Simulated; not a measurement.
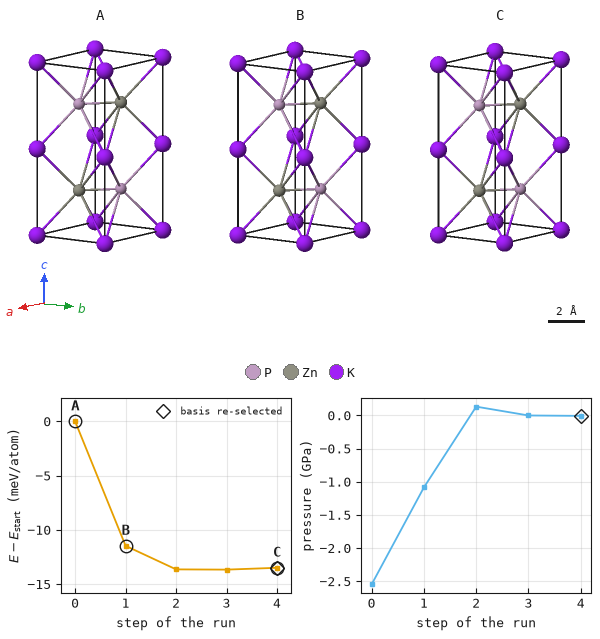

Frames of a relaxation of a crystal of KZnP (set up in P6_3/mmc), marked on the history of the run. Style: ball-and-stick. Shown: the cell of the calculation, reduced to other axes, from a free direction. Lengths and directions refer to the drawn axes.

Computed with an electronic-structure code, DFT, PAW plane waves, r2SCAN.

Input
```yaml
crystal:
  lattice:
    - [2.076994, 3.597455, 0.0]
    - [-2.076994, 3.597455, 0.0]
    - [0.0, 0.0, 10.298639]
  atoms:
    - { symbol: P, position: [0.3333, 0.3334, 0.25] }
    - { symbol: P, position: [0.6666, 0.6667, 0.75] }
    - { symbol: Zn, position: [0.3333, 0.3334, 0.75] }
    - { symbol: Zn, position: [0.6666, 0.6667, 0.25] }
    - { symbol: K, position: [0.0, 0.0, 0.0] }
    - { symbol: K, position: [0.0, 0.0, 0.5] }
  symmetry: { tolerance: 0.0003 }
kpoints:
  mp_grid: { grid: [8, 8, 3], shift: [0, 0, 0] }
magnetization:
  spin_polarized: false
scf:
  occupations: { method: fermi_dirac }
hamiltonian:
  pseudopotentials: { kind: paw }
  xc: r2scan
basis:
  ecutwfc: 500
output:
  forces: true
  stress: true
  eigenvalues: true
relax:
  max_steps: 40
  cell: {}
```

Launched with:
```bash
dft run input.yaml --threads 1 --pin off --max-ram 2560MiB --backend cpu --events-out ev --progress --plain --runs-dir out
```

### Describe the path.

The energy falls by 13.5 meV per atom in 3 accepted moves (4 points after the start). All forces vanish by symmetry, so only the cell relaxes. Pressure: −2.55 GPa at the start and −0.01 GPa at the end. At 1 point the geometry stayed and the basis and grid were re-selected for the new cell (energy shift of 0.2 meV per atom at most each time). The atoms keep their places relative to the cell (all moves are under 0.005 Å). The drawn cell changes as follows: a = b 4.154 → 4.061 Å (−2.2 %), c 10.299 → 10.150 Å (−1.4 %); the volume changes by −5.8 %. Near-neighbour distances that change, for instance: Zn3–K5 3.519 → 3.455 Å, P1–K5 3.519 → 3.455 Å, P1–Zn4 2.398 → 2.345 Å. The space group stays P6_3/mmc (No. 194). Cost: 62 s on 1 thread of Intel(R) Xeon(R) Platinum 8375C CPU @ 2.90GHz (Ice Lake), with other jobs on the host, peak memory 0.86 GiB. From step 0 to 1: volume −3.5 %, energy −11.5 meV per atom. From step 1 to 4: volume −2.4 %, energy −2.0 meV per atom.
